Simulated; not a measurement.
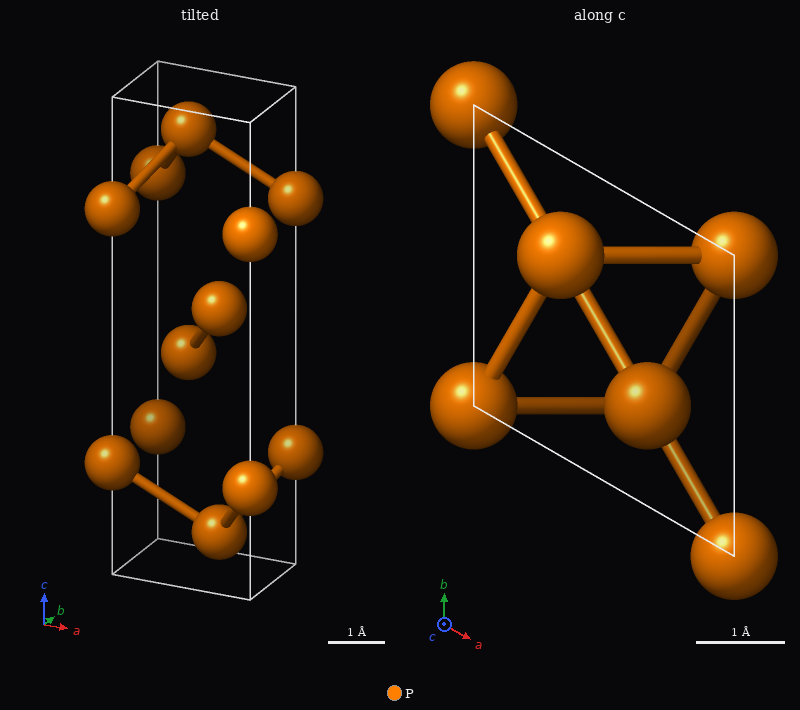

Ball-and-stick drawing of the structure, looking slightly off an axis and along the c axis. The conventional unit cell is outlined; an atom on or near a face, edge or corner is repeated at each equivalent position.

P, α-arsenic (A7) type, space group R-3m (No. 166), a = 3.427 Å, b = 3.427 Å, c = 8.735 Å, α = 90.00°, β = 90.00°, γ = 120.00°. It derives from a structure listed in the Materials Project. Earlier steps of the study may have refined or changed the cell and positions. It went into a calculation with the program.

This one geometry was computed with an electronic-structure code (DFT, plane waves, PAW) at three levels of theory: PBEsol, r2SCAN and PBE+D3(BJ).

### Which level gives the highest pressure at this volume, and what does that say about its equilibrium volume?

Highest: r2SCAN (4.0 GPa), which points to the largest equilibrium volume. Lowest, with the smallest volume: PBE+D3(BJ) (0.0 GPa). Levels within 0.5 GPa of each other can't be told apart.

### How does the band gap change with the level of theory?

All levels give a metal.

### Collect the results in a table.

| level | cutoff (eV) | k-mesh of the run's cell | gap (eV) | pressure (GPa) |
| --- | --- | --- | --- | --- |
| PBEsol | 420 | 15×15×15 | metal | 1.5 |
| r2SCAN | 500 | 15×15×15 | metal | 4.0 |
| PBE+D3(BJ) | 420 | 15×15×15 | metal | 0.0 |

Gaps are taken on the k-mesh, the band path or extra points of each run.

Wall times with 2 atoms in the input: PBE+D3(BJ) single point, 36 s; PBEsol single point, 36 s; r2SCAN single point, 58 s. They ran on one thread of Intel Xeon Platinum 8488C (Sapphire Rapids). Launch command: `dft run input.yaml --threads 1 --pin off --max-ram 2560MiB --backend cpu --events-out ev --progress --plain --runs-dir out`. This isn't a like-for-like benchmark. The hosts were shared, and the program was a development build.
